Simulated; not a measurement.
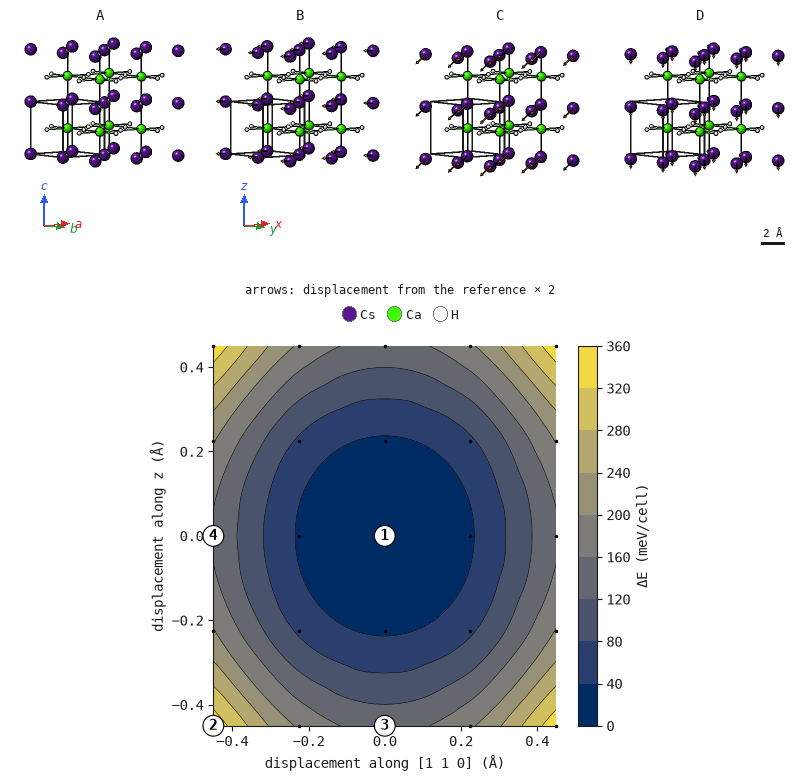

A scan of crystalline CsCaH₃ (Pm-3m): the Cs atom (one in each cell of 5 atoms) is moved over the plane of the Cartesian directions [1 1 0] and z, all else fixed. The map is interpolated between the computed points (dots). The frames are shuffled; each belongs to one numbered point. The picture is a ball-and-stick view of the cell of the calculation, repeated 2 × 2 × 2 with one cell outlined, seen nearly along the normal of the scanned plane. Orange arrows: displacements from the reference.

These are results of DFT PBEsol, scalar-relativistic, plane waves, PAW, not measurements. (plane-wave cutoff 420 eV; k-point mesh 6 × 6 × 6; occupations gaussian; smearing width 0.05 eV; no spin polarisation). Energies (free energies at the smearing named) are counted from the cell as listed in its source, which wasn't relaxed.

> Which frame belongs to which numbered point?

Point 1 is frame A, at (0.000, 0.000) and 0 meV/cell; 2 is frame C, at (−0.450, −0.450) and 346 meV/cell; 3 is frame D, at (0.000, −0.450) and 146 meV/cell; 4 is frame B, at (−0.450, 0.000) and 156 meV/cell. In pairs of (displacement along [1 1 0] (Å); displacement along z (Å)): the lowest computed point lies at (0.000, 0.000) (0 meV/cell), the highest at (−0.450, −0.450), (0.450, 0.450), (0.450, −0.450), (−0.450, 0.450) (346 meV/cell).  Over the ranges scanned the energy rises by about as much along both axes.

Time and hardware: 8 of the runs behind this (PBEsol single point; inputs of 5 atoms) needed 2.1 to 10 s of wall time each (median 7.7 s), on one thread (processor not recorded). The program was a development build.
